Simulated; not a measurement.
The coordinates of a crystal:

```cif
data_structure
_symmetry_space_group_name_H-M 'P 1'
_symmetry_Int_Tables_number 1
_cell_length_a 2.4589
_cell_length_b 4.2563
_cell_length_c 6.6457
_cell_angle_alpha 90.000
_cell_angle_beta 90.000
_cell_angle_gamma 90.000
_cell_volume 69.55
loop_
_atom_site_label
_atom_site_type_symbol
_atom_site_fract_x
_atom_site_fract_y
_atom_site_fract_z
_atom_site_occupancy
C1 C 0.50000 0.66670 0.00000 1
C2 C 0.50000 0.33330 0.00000 1
C3 C 0.50000 0.16670 0.50000 1
C4 C 0.50000 0.83330 0.50000 1
C5 C 0.00000 0.66670 0.50000 1
C6 C 0.00000 0.33330 0.50000 1
C7 C 0.00000 0.16670 0.00000 1
C8 C 0.00000 0.83330 0.00000 1
```

What would you see if this were drawn?

Answer. The element is carbon. The atoms follow space group Fmmm (No. 69); the Bravais lattice is face-centred orthorhombic. The cell holds eight atoms. The C atoms are each bonded to three C in a trigonal planar arrangement at 1.42 Å. The contacts within bonding distance build C layers parallel to (001).

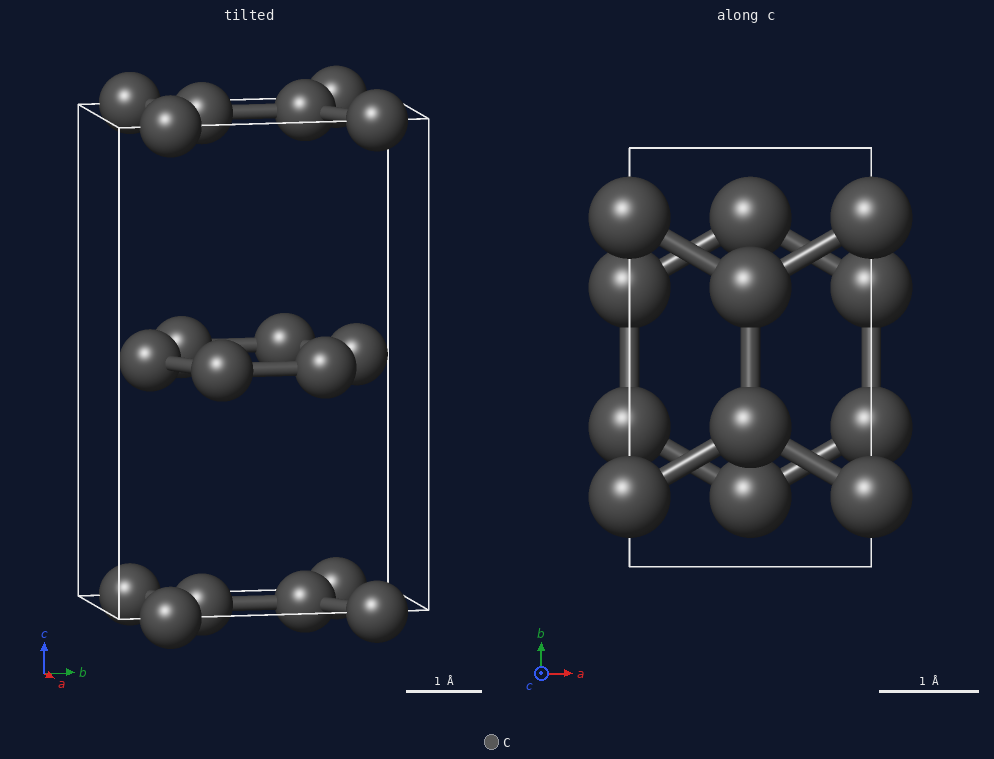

The crystal in a ball-and-stick representation, seen slightly off an axis and along the c axis. One conventional unit cell is framed, with atoms on its boundary repeated.

Starting structure: a structure as deposited in the Crystallography Open Database. Atoms and cell were optimised with DFT PBEsol+D3(BJ), scalar-relativistic, plane waves, PAW.

Run time: the PBEsol+D3(BJ) cell relaxation behind this (2 atoms in its input) took 71 s of wall time on one thread of AMD EPYC 7R43 (Zen 3), with a peak memory of 0.5 GiB. Command: `dft run input.yaml --threads 1 --pin off --max-ram 3072MiB --backend cpu --events-out ev --progress --plain --runs-dir out`. The host was shared with other jobs. The program was a development build.
